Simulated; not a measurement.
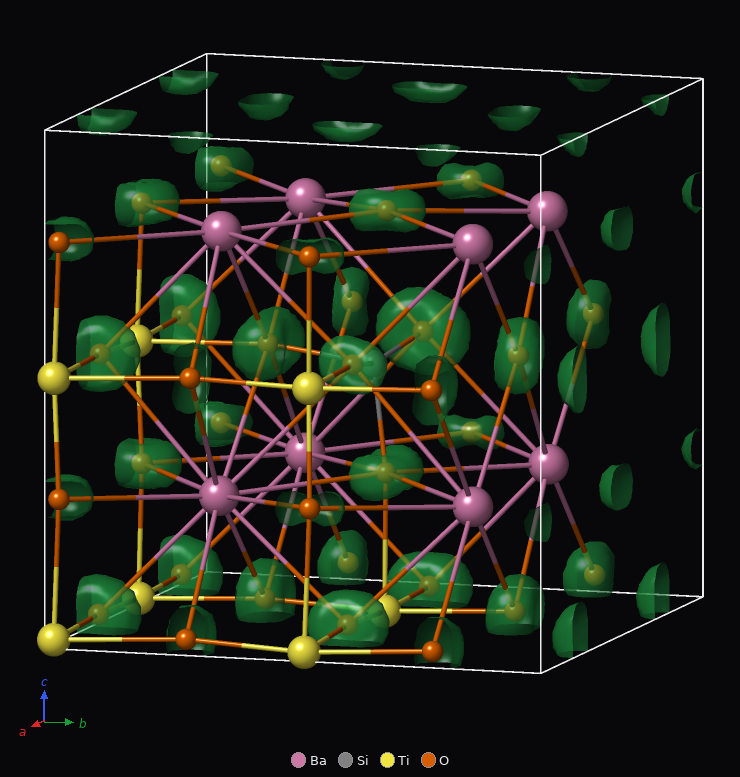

Figure. Si on a titanium site in BaTiO3 (40-site supercell, charge +1 at the neutral defect's positions). Spin density (up less down): green surfaces at +0.02, none at −0.02 e/Å³, in the supercell (defect at the centre) seen slightly off an axis.

Host space group P4mm; k mesh 2×2×2, Gaussian smearing of 0.05 eV; spin-polarised; the charge is compensated by a uniform background, with no correction for the cell's size. Periodic copies of the defect are only 8.0 Å apart, so its states may overlap. The defect started at one place with small seeded moments; other sites and spin states weren't tried.

Method: DFT PBE, scalar-relativistic, plane waves, PAW.

In a PAW calculation such maps are meaningful between the atoms, not at the nuclei.

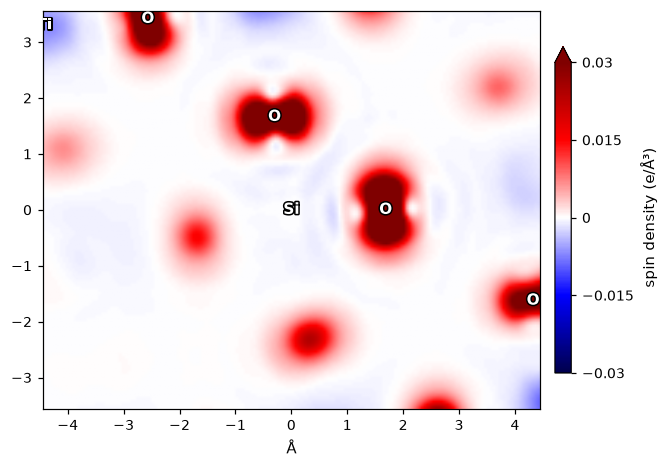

The same field as a map on a plane through the defect site (centre) and two of its neighbours; periodic copies of the defect may show near the edges.

**What does the spin density show?**

The supercell carries 0.9 μB, not a whole number, so levels are partly filled under the smearing.
- The unpaired spin is spread over 21 of the cell's 24 O atoms, so it isn't localised in this cell: about 20 % lies on the five atoms within 1.9 Å of the site, out of 40.
- Shares are sums over atomic cells sized by the Bader volumes.
- The cell has no gap at its Fermi level, so the moment rests on partly filled levels; PBE's spreading of carriers and the small cell can cause this, and an isolated defect may keep a whole moment.

Run times: 3.2 min (charged defect) and 12 s (perfect supercell), on 4 threads of AMD EPYC 7R43 64-Core Processor (Zen 3), on a shared host.
